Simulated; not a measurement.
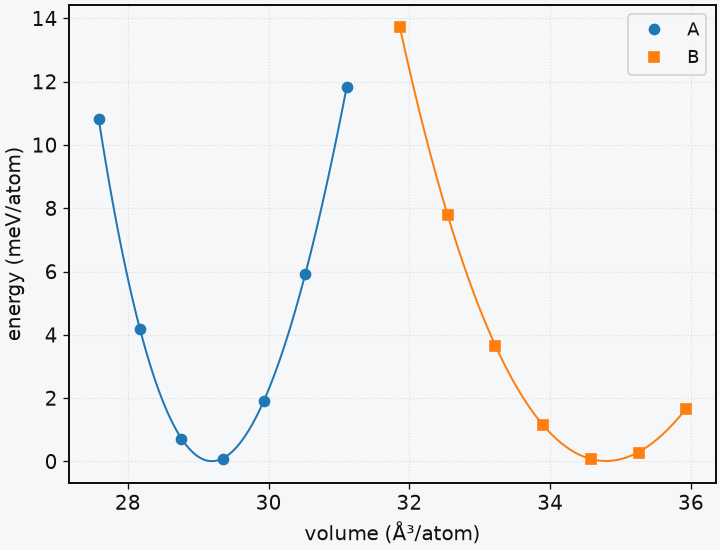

The figure compares two calculations of the energy against volume, each curve from its own zero. The first is for NaI, space group Fm-3m (No. 225).

The cell holds 2 atoms.

Calculation: plane-wave DFT, no spin polarisation; energies at scaled volumes of the given cell, shape and fractions fixed, counted from the fit's minimum, third-order Birch-Murnaghan fit. Level: PBE.

| setting | value |
| --- | --- |
| k mesh | 7×7×7 |
| occupations | Fermi–Dirac |
| smearing width | 0.05 eV |
| potentials | built-in PAW |
| wave cutoff | 420 eV |
| density cutoff | 1680 eV |

In the second, Na is replaced by Ag on all its sites, which gives AgI in the same structure. The second calculation uses k mesh 8×8×8.

Which of A and B is the second calculation, and what did the change do?

Answer. A. The equilibrium volume falls from 34.79 to 29.19 Å³/atom (−16 %) and the bulk modulus rises from 15.1 to 34.6 GPa (+129 %).

V0 and the bulk modulus come from third-order Birch–Murnaghan fits.

Timing: of two timed runs behind this (PBE equation of state; inputs of 2 atoms), the shorter took 12 s of wall time and the longer 13 s, on one thread of Intel Xeon at 2.3 GHz. The hosts were shared, so the times are rough. The program was a development build.
